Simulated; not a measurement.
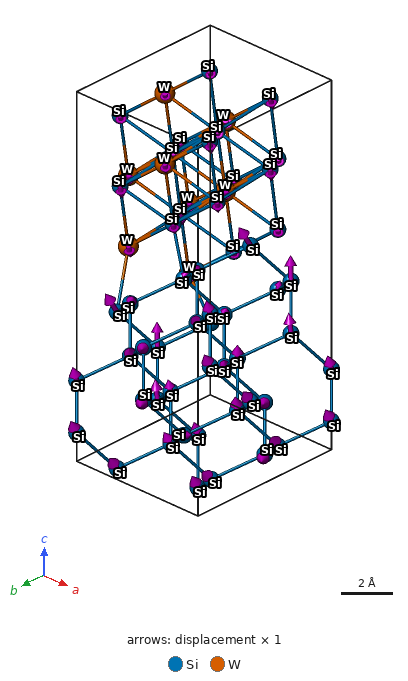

A relaxation of an interface cell of composition Si5W. The starting structure is drawn; purple arrows show the displacements (the part carried along by the change of the cell is left out), at their true length.

The picture is a ball-and-stick view of the cell of the calculation, seen from a free direction.

Case: film shifted by (0, 0) in the plane.

Level of theory: DFT PBE, scalar-relativistic, plane waves, PAW. Set-up: plane-wave cutoff 420 eV; k-point mesh 5 × 5 × 2; occupations gaussian; smearing width 0.1 eV; no spin polarisation; cell relaxed at fixed a, b, gamma, alpha, beta; force threshold 0.02 eV/Å; at most 70 steps.

> Which element moves most?

Silicon: up to 1.08 Å, against 0.60 Å for tungsten.

> What did the optimiser do to the structure, and how much energy did it gain?

Over 20 accepted moves (23 points after the start) the energy falls by 5.113 eV per cell of the calculation. Largest force component: 1.3 eV/Å at the start, 0.012 eV/Å at the end. Pressure: −4.23 GPa at the start and −0.50 GPa at the end. The line search rejected the trial steps at points 7, 9 of the run, counted from 0. At 1 point the geometry stayed and the basis and grid were re-selected for the new cell (energy shift of 5.5 meV per cell of the calculation at most each time). A Si atom moves most relative to the cell: 1.08 Å roughly along [−3 −1 1]. By element the largest moves are Si 1.08 Å, W 0.60 Å. The volume changes by −5.2 %, with a unchanged at 6.699 Å, b unchanged at 7.736 Å, c 16.778 → 15.904 Å (−5.2 %). Near-neighbour distances that change, for instance: Si–W 4.220 → 2.605 Å, Si–W 4.371 → 2.827 Å, Si–W 4.092 → 2.799 Å, Si–Si 2.781 → 3.886 Å. New near contacts form, among them: Si–W (3.76 → 2.91 Å), Si–W (4.22 → 2.60 Å), Si–W (4.37 → 2.83 Å). Among the angles between lasting bonds that change: Si–Si–W 65.9° → 105.8°, Si–Si–W 98.7° → 62.4°, Si–Si–Si 71.3° → 102.7°.

The PBE cell relaxation behind this (48 atoms in its input) took 18 min on 8 threads of Intel Xeon 6975P-C (Granite Rapids), with a peak memory of 7.3 GiB. Launch command: `dft run input.yaml --threads 8 --pin off --max-ram 28672MiB --backend cpu --events-out ev --progress --plain --runs-dir out`. The host was shared, and the program was a development build.
